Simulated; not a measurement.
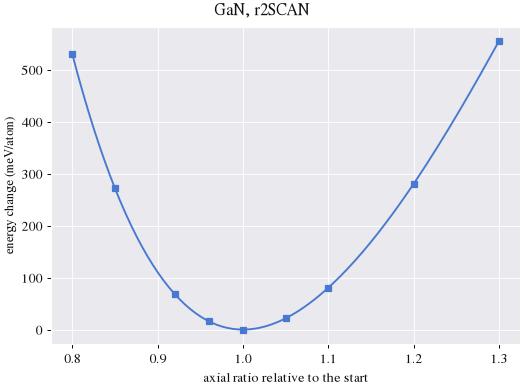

The picture above shows the energy change against relative axial ratio for GaN, space group P6_3mc (No. 186).

Starting cell:
```yaml
crystal:
  lattice:
    - [3.18310, 0.00000, 0.00000]
    - [-1.59155, 2.75664, 0.00000]
    - [0.00000, 0.00000, 5.18360]
  atoms:
    - { symbol: Ga, position: [0.33333, 0.66667, 0.99911] }
    - { symbol: Ga, position: [0.66667, 0.33333, 0.49911] }
    - { symbol: N, position: [0.33333, 0.66667, 0.37589] }
    - { symbol: N, position: [0.66667, 0.33333, 0.87589] }
```

Method: deformation of a crystal at fixed volume, lengths along the axis scaled against those across it, fractional coordinates fixed, by plane-wave density functional theory with PAW datasets, free energies less that of the undisturbed cell, pressure positive in compression; scalar-relativistic. Level: r2SCAN, no spin polarisation.

- wave cutoff: 500 eV
- k mesh: 12×12×6
- occupations: Gaussian
- smearing width: 0.05 eV
- k shift: (0, 0, 0) (mesh steps)
- start: relaxed
- path: axial
- axis direction: (0, 0, 1) (Cartesian unit vector)

From this curve and the settings, what does the calculation give for the pressure and gap on the k mesh at the same points?

The pressure goes from 16.0 GPa at relative axial ratio 0.80 to 17.3 GPa at 1.30, not monotonically, with a low of 0.0 GPa at 1.00. The gap on the k mesh is zero at relative axial ratio 1.30 and open elsewhere, at most 2.351 eV at 1.00.

```
axial ratio relative to the start  pressure (GPa)  gap on the k mesh (eV)
                             0.80            16.0                   2.246
                             0.85             8.2                   2.218
                             0.92             2.0                   2.288
                             0.96             0.5                   2.345
                             1.00             0.0                   2.351
                             1.05             0.7                   2.163
                             1.10             2.6                   1.856
                             1.20             8.9                   0.960
                             1.30            17.3                   0.000
```

Limits of the calculation: gap closes along the scan on a mesh chosen for the insulator; the atomic fractions, and in a volume scan the shape, are frozen while scaling, which makes layered, chain and framework solids too stiff.

Run times: 9 of the runs behind this (r2SCAN single point; inputs of 4 atoms) took 14 to 24 s of wall time each (median 15 s), on one thread of Arm Neoverse V2. Launch command: `dft run input.yaml --threads 1 --pin off --max-ram 2560MiB --backend cpu --events-out ev --progress --plain --runs-dir out`. The hosts were shared, and the program was a development build.
